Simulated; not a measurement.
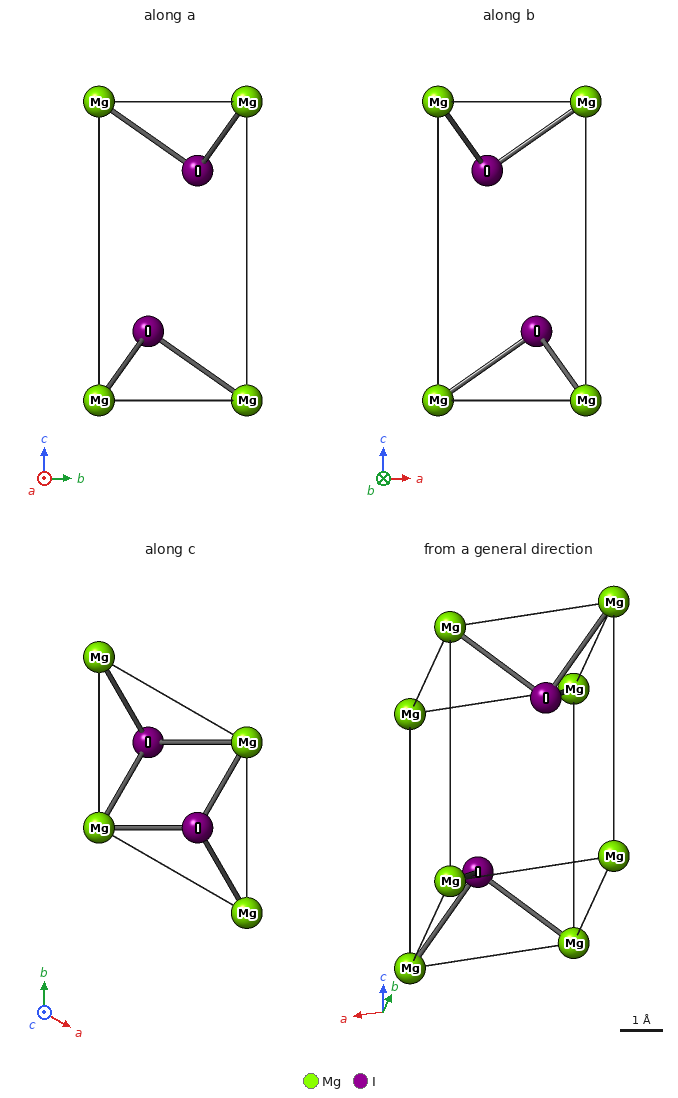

An orthographic ball-and-stick view of the structure, along the a axis, along the b axis, along the c axis and from a general direction. The frame is the conventional unit cell; atoms at its boundary are shown with their periodic copies.

Sticks mark I–Mg up to 3.64 Å (cut-off distances).

### Count the atoms and give the formula.

MgI$_{2}$. The cell holds 1 Mg, 2 I, counting shared atoms by their share.

### Identify the Bravais lattice.

Primitive hexagonal lattice; the crystal system is trigonal.

### Which of the 230 space groups is it?

P-3m1 (No. 164), with Mg on 1a and I on 2d.

### Which prototype does it follow?

Cadmium iodide (CdI₂, 1T) type.

### Describe the environment of the I atoms.

Each I has three Mg in a trigonal pyramidal arrangement at about 2.9 Å.

### What is the topology of the bonding, in broad terms?

The bonds build MgI2 layers parallel to (001).

The initial geometry was a measured structure from the Crystallography Open Database. The cell was then strained or its atoms displaced on purpose. The atoms were relaxed in a fixed cell with DFT PBEsol, scalar-relativistic, plane waves, PAW.

Run time: the PBEsol relaxation behind this (3 atoms in its input) took 13 s on one thread of Arm Neoverse V2, with a peak memory of 0.38 GiB. Launch command: `dft run input.yaml --threads 1 --pin off --max-ram 2560MiB --backend cpu --events-out ev --progress --plain --runs-dir out`. The host was shared, and the program was a development build.
